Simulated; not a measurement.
Sr₂HN: phonon calculation

System: Sr₂HN (4 atoms in the cell).
Method: DFT, PBEsol, paw_fr, spin-orbit coupling.

The structure derives from a Materials Project entry. The run did not end well.

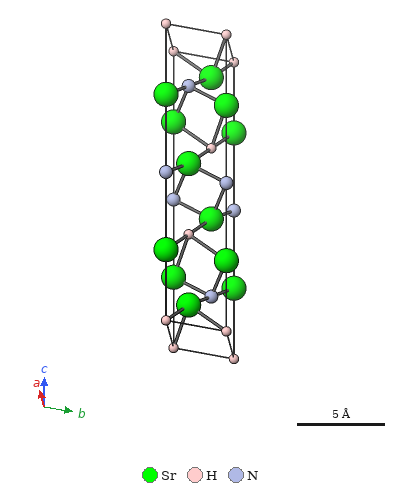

The structure (ball-and-stick view of the cell 3 times as large as that of the calculation, set on its symmetry axes, seen at an oblique angle). Near neighbours in the crystal (not all of them lie inside the picture): Sr has 3 H at 2.84 Å and 3 N at 2.58 Å; H has 6 Sr at 2.84 Å; N has 6 Sr at 2.58 Å.

What the run reported

| quantity | value |
| --- | --- |
| outcome | stopped at the time limit |
| space group (tolerance 0.01 Å) | R-3m (166) |
| hardware | 1 thread of Intel Xeon @ 2.90GHz (Ice Lake), 64 GiB of memory available, shared host |
| wall time | 2 min |
| peak memory | 1.2 GiB |

Settings chosen away from the usual ones: hamiltonian.pseudopotentials = {"kind": "paw_fr"}, magnetization = {"noncollinear": true, "spin_orbit": true}, crystal.symmetry = {"detect": false}. The run was cut off by its time limit, so the output is incomplete.

Input
```yaml
crystal:
  lattice:
    - [1.90171140465, 1.0979535914, 6.30513735247]
    - [-1.90171140465, 1.0979535914, 6.30513735247]
    - [0.0, -2.19590718279, 6.30513735247]
  atoms:
    - { symbol: Sr, position: [0.761752351592, 0.761752351592, 0.761752351592] }
    - { symbol: Sr, position: [0.238247648408, 0.238247648408, 0.238247648408] }
    - { symbol: H, position: [0.0, 0.0, 0.0] }
    - { symbol: "N", position: [0.5, 0.5, 0.5] }
  symmetry: { detect: false }
kpoints:
  mp_grid: { grid: [6, 6, 6] }
scf:
  occupations: { method: fixed }
hamiltonian:
  xc: pbesol
  pseudopotentials: { kind: paw_fr }
phonons:
  supercell: [1, 1, 1]
magnetization:
  noncollinear: true
  spin_orbit: true
```

Launch command:
```bash
dft run input.yaml --threads 1 --pin off --max-ram 3072MiB --backend cpu --events-out ev --progress --plain --runs-dir out
```

The program's output
```
Engine: dft, x86_64-unknown-linux-gnu
Pseudopotentials: kind: paw_fr
Pseudopotential: Sr, paw_fr, valence charge 10, recommended cutoff 420 eV (normal), Sr.paw#standard-fr
Pseudopotential: H, paw_fr, valence charge 1, recommended cutoff 420 eV (normal), H.paw#standard-fr
Pseudopotential: N, paw_fr, valence charge 5, recommended cutoff 420 eV (normal), N.paw#standard-fr
Functional definition: PBEsol
  exchange = pbesol_x
  correlation = pbesol_c
non-collinear run that drives no moment, with spin-orbit: no starting moment large enough to seed its density (crystal.atoms[].spin), no starting occupations that ask for one, no magnetisation constraint and no magnetic field, so the semilocal B_xc is pinned to zero
Crystal: 4 atoms, lattice volume = 78.990 Å³
Basis set: ecut = 420 eV, 1545 PW (Γ), exchange–correlation on 90×90×90 points (8 copies of the dense FFT grid, shifted against one another)
Bands: 34, of which v1, the nominal top of the filled ones, is band 26 counted from 1 (25 counted from 0)
Symmetry: 1 space group operations
k-points: 216
Projection manifold: j_resolved (fully-relativistic pseudo-atomic orbitals)
Non-local potential: Sr, projectors of the file, l = 0: 3, l = 1: 4, l = 2: 4
Non-local potential: H, projectors of the file, l = 0: 2, l = 1: 2
Non-local potential: N, projectors of the file, l = 0: 2, l = 1: 4, l = 2: 2
PAW form: soft (Blöchl's): semilocal exchange-correlation on the pseudo side does not see the compensation charge
PAW frozen core: Sr, regenerated for the run's functional, and the local potential with it (the file was generated under x = pbe(κ = 0.804, μ = 0.2195149727645171), c = pbe(β = 0.06672455060314922))
PAW frozen core: N, regenerated for the run's functional, and the local potential with it (the file was generated under x = pbe(κ = 0.804, μ = 0.2195149727645171), c = pbe(β = 0.06672455060314922))
PAW one-centre angular grid: Sr, 110 points (default); XC on 64 Gauss nodes
PAW one-centre angular grid: H, 110 points (default); XC on 64 Gauss nodes
PAW one-centre angular grid: N, 110 points (default); XC on 64 Gauss nodes
Initial density: superposition of atomic densities (chi_scale 0.1, normalization cell, long waves kept (reshape's long-wave potential 0.14 eV rms))
Initial wavefunctions: pseudopotential atomic-orbital guess
Functional: x = pbesol(κ = 0.804, μ = 0.12345679012345678), c = pbesol(β = 0.046)
SCF iter   1: F=—  HF=-7382.744343 eV  |F-HF|=—  |Δ(HF+E_count)|=         —  Δρ=3.71e-2  dr2=1.21e0  dr2_m=5.88e-10 (ungated)  ethr=3.10e-3  |M|=1.99e-7 ∫|m|=7.19e-5 μB  |m|>n=0.0e0 m-floor=0.0e0 τ_xc=0.0e0  β_m=0.30  ⟨swp⟩=7.5  Hψ=34169  notcnv=0  defer=864
preconditioner: auto → none  [insulator: Δε(μ)=2.212 eV  Ē_g=14.110 eV  n_scr=16 (ndim 8)  ℏωp=19.6 eV  f_vac=0.000  ε∞_Penn≈2.9]
SCF iter   2: F=—  HF=-7382.544347 eV  |F-HF|=—  |Δ(HF+E_count)|=   2.00e-1  Δρ=2.51e-2  dr2=4.55e-1  dr2_m=1.32e-10 (ungated)  ethr=3.10e-3  |M|=3.79e-7 ∫|m|=3.82e-5 μB  |m|>n=0.0e0 m-floor=0.0e0 τ_xc=0.0e0  β_m=0.52  ⟨swp⟩=2.2  Hψ=10000  notcnv=0  defer=858
SCF iter   3: F=—  HF=-7382.525516 eV  |F-HF|=—  |Δ(HF+E_count)|=   1.88e-2  Δρ=1.39e-2  dr2=2.67e-1  dr2_m=2.37e-10 (ungated)  ethr=1.75e-3  |M|=6.14e-7 ∫|m|=1.63e-5 μB  |m|>n=0.0e0 m-floor=0.0e0 τ_xc=0.0e0  β_m=0.40  ⟨swp⟩=2.6  Hψ=10013  notcnv=0  defer=865
SCF iter   4: F=—  HF=-7382.479847 eV  |F-HF|=—  |Δ(HF+E_count)|=   4.57e-2  Δρ=3.48e-3  dr2=5.89e-3  dr2_m=7.52e-11 (ungated)  ethr=1.03e-3  |M|=1.82e-7 ∫|m|=2.21e-5 μB  |m|>n=0.0e0 m-floor=0.0e0 τ_xc=0.0e0  β_m=0.48  ⟨swp⟩=2.5  Hψ=11713  notcnv=0  defer=862
SCF iter   5: F=—  HF=-7382.481314 eV  |F-HF|=—  |Δ(HF+E_count)|=   1.47e-3  Δρ=8.97e-4  dr2=3.39e-4  dr2_m=3.76e-11 (ungated)  ethr=2.26e-5  |M|=2.10e-8 ∫|m|=4.27e-6 μB  |m|>n=0.0e0 m-floor=0.0e0 τ_xc=0.0e0  β_m=0.54  ⟨swp⟩=3.2  Hψ=10386  notcnv=0  defer=873
SCF iter   6: F=—  HF=-7382.481432 eV  |F-HF|=—  |Δ(HF+E_count)|=   1.18e-4  Δρ=1.37e-4  dr2=6.33e-6  dr2_m=3.66e-12 (ungated)  ethr=1.30e-6  |M|=6.17e-9 ∫|m|=7.82e-7 μB  |m|>n=0.0e0 m-floor=0.0e0 τ_xc=0.0e0  β_m=0.62  ⟨swp⟩=3.1  Hψ=12934  notcnv=0  defer=871
SCF iter   7: F=—  HF=-7382.481437 eV  |F-HF|=—  |Δ(HF+E_count)|=   5.21e-6  Δρ=3.21e-5  dr2=5.48e-7  dr2_m=2.95e-13 (ungated)  ethr=2.44e-8  |M|=9.97e-9 ∫|m|=2.55e-7 μB  |m|>n=0.0e0 m-floor=0.0e0 τ_xc=0.0e0  β_m=0.63  ⟨swp⟩=2.8  Hψ=12561  notcnv=0  defer=867
SCF iter   8: F=—  HF=-7382.481470 eV  |F-HF|=—  |Δ(HF+E_count)|=   3.28e-5  Δρ=6.47e-6  dr2=1.74e-8  dr2_m=2.48e-14 (ungated)  ethr=2.11e-9  |M|=1.24e-8 ∫|m|=1.39e-7 μB  |m|>n=0.0e0 m-floor=0.0e0 τ_xc=0.0e0  β_m=0.72  ⟨swp⟩=2.0  Hψ=9221  notcnv=0  defer=864
SCF iter   9: F=—  HF=-7382.481470 eV  |F-HF|=—  |Δ(HF+E_count)|=   1.23e-8  Δρ=1.44e-6  dr2=5.71e-9  dr2_m=1.74e-15 (ungated)  ethr=6.69e-11  |M|=2.19e-9 ∫|m|=5.61e-8 μB  |m|>n=0.0e0 m-floor=0.0e0 τ_xc=0.0e0  β_m=0.60  ⟨swp⟩=2.9  Hψ=13937  notcnv=0  defer=864
SCF iter  10: F=—  HF=-7382.481470 eV  |F-HF|=—  |Δ(HF+E_count)|=   1.29e-9  Δρ=6.24e-7  dr2=5.01e-10  dr2_m=7.66e-16 (ungated)  ethr=2.20e-11  |M|=2.73e-9 ∫|m|=5.52e-8 μB  |m|>n=0.0e0 m-floor=0.0e0 τ_xc=0.0e0  β_m=0.58  ⟨swp⟩=2.3  Hψ=9927  notcnv=0  defer=864
```

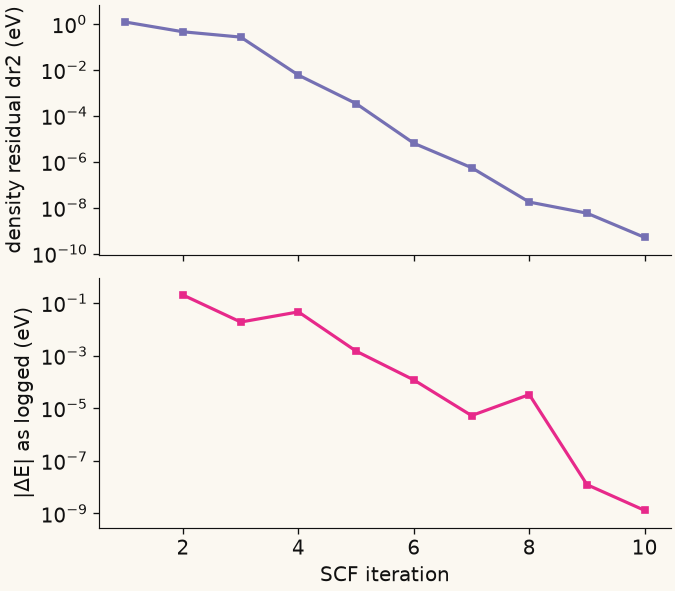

Convergence of the self-consistent field: density residual dr2 and size of the energy change against the SCF iteration. The run ended after 10 iterations.
